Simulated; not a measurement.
## TiPd: an electron-density study

Space group Pmma; the calculation finds a residual pressure of about 3 GPa at this fixed cell. The cell comes from a database of computed structures, not from a measurement.

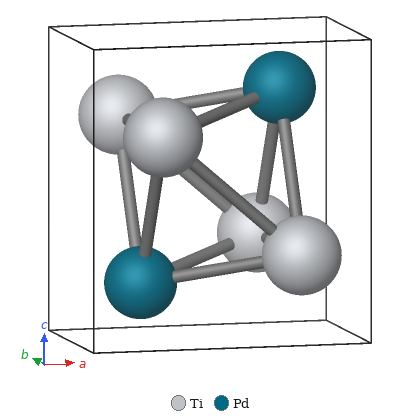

The conventional cell.

```cif
data_structure
_symmetry_space_group_name_H-M 'P 1'
_symmetry_Int_Tables_number 1
_cell_length_a 4.5705
_cell_length_b 2.7751
_cell_length_c 4.8758
_cell_angle_alpha 90.000
_cell_angle_beta 90.000
_cell_angle_gamma 90.000
_cell_volume 61.84
loop_
_atom_site_label
_atom_site_type_symbol
_atom_site_fract_x
_atom_site_fract_y
_atom_site_fract_z
_atom_site_occupancy
Ti1 Ti 0.25000 0.00000 0.70248 1
Ti2 Ti 0.75000 0.00000 0.29752 1
Pd1 Pd 0.25000 0.50000 0.18660 1
Pd2 Pd 0.75000 0.50000 0.81340 1
```

Level of theory: DFT PBE, scalar-relativistic, plane waves, PAW.

Core electrons are frozen (PAW), so the maps are meaningful between the atoms, not at the nuclei.

Part 1: Bonding charge

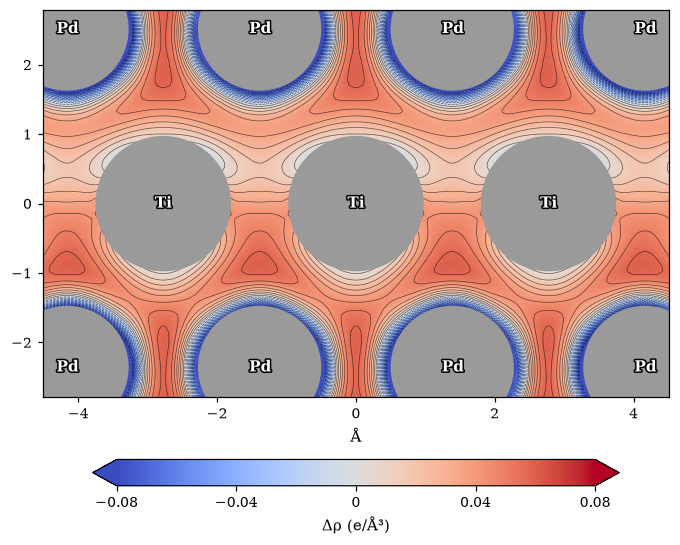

Deformation density (self-consistent density less superposed neutral spherical atoms): a map on the (100) plane of the conventional cell, with grey discs over the atomic cores. Cores are masked to 1.0 Å (Ti) and 0.9 Å (Pd).

Read the map: where is density gained and where lost?

Answer. Pd–Ti (2.73 Å): Δρ is +0.05 e/Å³ at the midpoint.
Ti–Ti (2.78 Å): Δρ is +0.04 e/Å³ at the midpoint.
Pd–Pd (2.78 Å): Δρ is +0.06 e/Å³ at the midpoint.
Over the whole cell, outside the masked cores, the largest gain, 0.06 e/Å³, lies 1.5 Å from a palladium nucleus and 1.9 Å from a titanium one, and the largest loss lies at the edge of the masked core of Pd.
In all about 0.35 e an atom is rearranged against the free atoms.
Bader charges: Ti +1.22 and Pd −1.22 e. Among metals such charges hang on how the charge between the atoms is shared out.

Part 2: One group of states

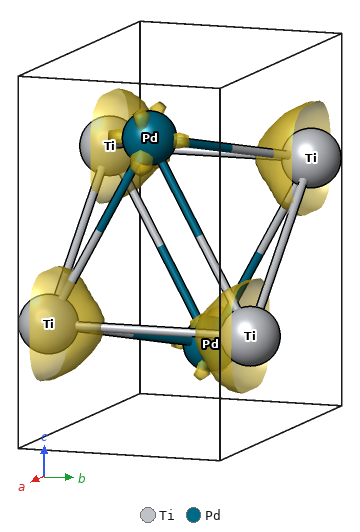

*Density of the Kohn–Sham states from 0.0 to +1.2 eV about the Fermi level (the empty states just over the Fermi level), scaled to one electron a cell: yellow surface at 0.06 1/Å³, in the conventional cell seen slightly off an axis.*

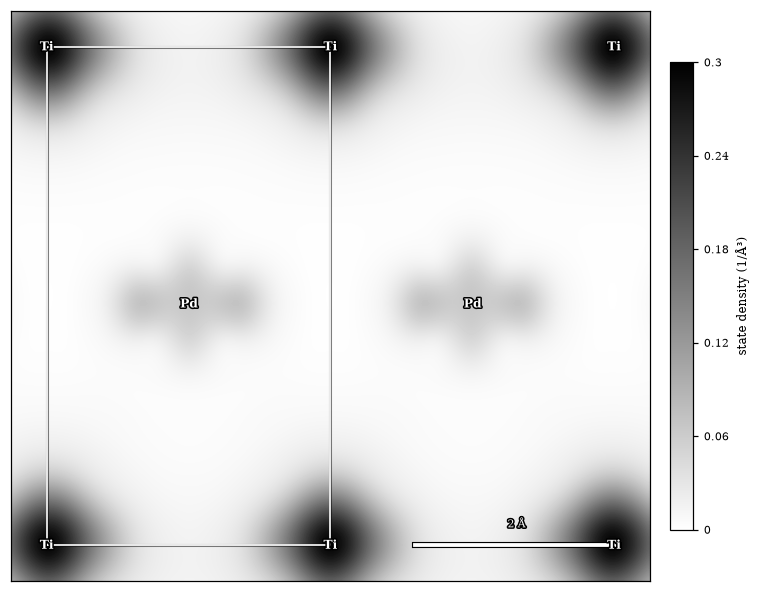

Also shown: a map on the (100) plane of the conventional cell.

What is the character of these states?

Answer. Projected on a minimal set of atomic orbitals (Löwdin), they are Ti 3d (85 %) and Pd 4d (15 %).
In space (atomic cells sized by Bader volumes) the density divides as Ti about 70 % and Pd about 30 %.

Part 3: Another level of theory

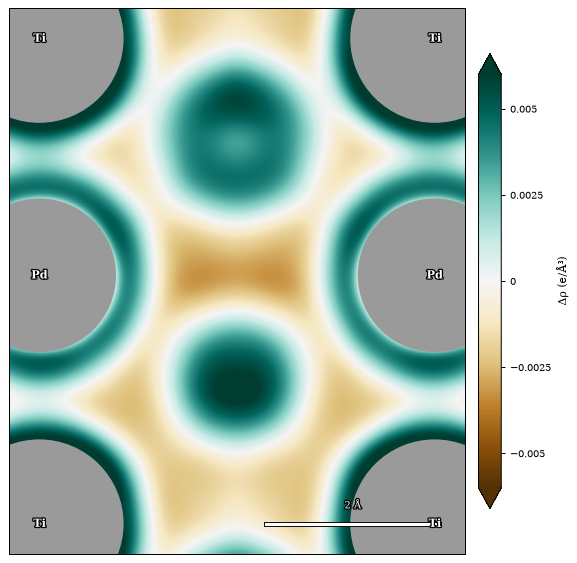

TiPd: difference of two self-consistent densities at the same geometry, ρ(LDA) − ρ(PBE), on the (011̄) plane of the conventional cell. Grey discs cover the cores, where the PAW densities can't be compared. Cores are masked to 1.0 Å (Ti) and 0.9 Å (Pd).

Both runs: unnamed code, scalar-relativistic, plane waves and PAW, same cutoff, k-points and PAW files (made with PBE).

How does the change of level move the electrons?

Answer. Against PBE, and outside the masked cores, the largest gain lies at the edge of the masked core of Ti, and the largest loss, 0.004 e/Å³, lies 1.9 Å from a palladium nucleus and 2.1 Å from a titanium one.
- Bader charges are Ti +1.22 and Pd −1.22 e with PBE and Ti +1.16 and Pd −1.16 e with LDA. Among metals such charges hang on how the charge between the atoms is shared out.
- At this volume the pressure is 3 GPa with PBE and −9 GPa with LDA.

Part 4: Change of volume

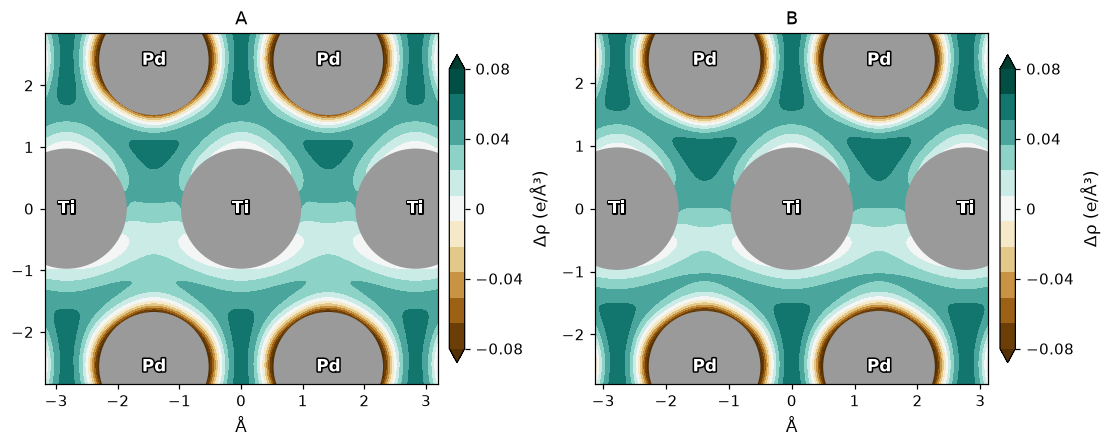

TiPd: deformation density on the (100) plane of the conventional cell at two volumes, with the same fractional coordinates and one colour scale. Grey discs cover the cores. Panel A has 106 % of the volume of panel B.

What changes between the database cell and the scaled one?

Answer. From B to A, Pd–Ti goes from 2.73 to 2.78 Å, and Δρ at its midpoint from +0.052 to +0.049 e/Å³. From B to A, Pd–Pd goes from 2.78 to 2.83 Å, and Δρ at its midpoint from +0.058 to +0.056 e/Å³. The pressure is 3.0 GPa in B and −5.7 GPa in A. The rearranged charge is 0.35 e an atom in B and 0.34 e in A.

Part 5: Putting it together

LDA binds more tightly than PBE and wants a smaller cell, which shows in its lower pressure at this volume. The two pressures give a mean stiffness −ΔP/Δln V of about 150 GPa over this range, with the atoms held at their fractional positions.

Timing: 4 timed runs behind this (inputs of 4 atoms) took 30 to 50 s of wall time each, on one thread of Arm Neoverse V1. Launch command: `dft run input.yaml --threads 1 --pin off --max-ram 2560MiB --backend cpu --events-out ev --progress --plain --runs-dir out`. The hosts were shared, and the program was a development build.
